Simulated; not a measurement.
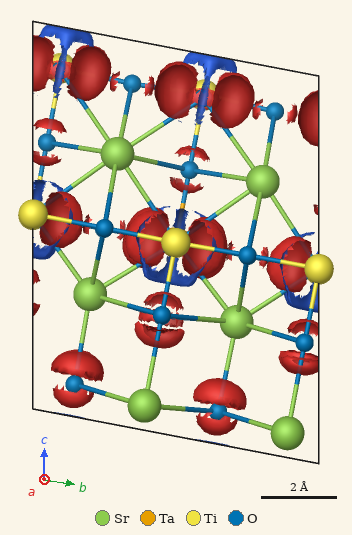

Figure. Ta on a titanium site in Sr3Ti2O7 (48-site supercell, charge +1 at the neutral defect's positions). Change of density from the neutral defect, for each electron removed, positive where density is lost: red surfaces at +0.003 and blue ones at −0.003 1/Å³, in the supercell (defect at the centre) seen along the a axis (the regions close to the nuclei are left out). Cores are masked to 1.0 Å (Sr), 1.0 Å (Ta), 1.0 Å (Ti) and 0.6 Å (O).

Host space group I4/mmm; k mesh 2×2×1, Gaussian smearing of 0.05 eV; spin-polarised; the charge is compensated by a uniform background, with no correction for the cell's size. Periodic copies of the defect are only 7.8 Å apart, so its states may overlap. The defect started at one place with small seeded moments; other sites and spin states weren't tried.

The calculation used DFT PBE, scalar-relativistic, plane waves, PAW.

Core electrons are frozen (PAW), so the fields are smoothed inside the atomic spheres.

Where does the charge come from or go?

Answer. The map is the change of the whole density, so it holds the host's screening as well as the carrier: under 10 % of it stands above the even share that like atoms far from the site hold, and about 15 % lies on the seven atoms within 2.1 Å of the site, out of 48.
Shares are sums over atomic cells sized by the Bader volumes.
Neither charge state keeps a moment in this calculation; in the one with an odd electron count both spins share partly filled bands, which isn't shown to be the ground state.
The neutral cell has no gap at its Fermi level: its highest electrons sit in a partly filled band, so moments needn't be whole; PBE's narrow gaps, its spreading of carriers and the small cell can add to this.

Run times: 4.7 min (charged defect), 19 s (perfect supercell) and 4.9 min (neutral defect), on 4 threads of Arm Neoverse N1 (shared host).
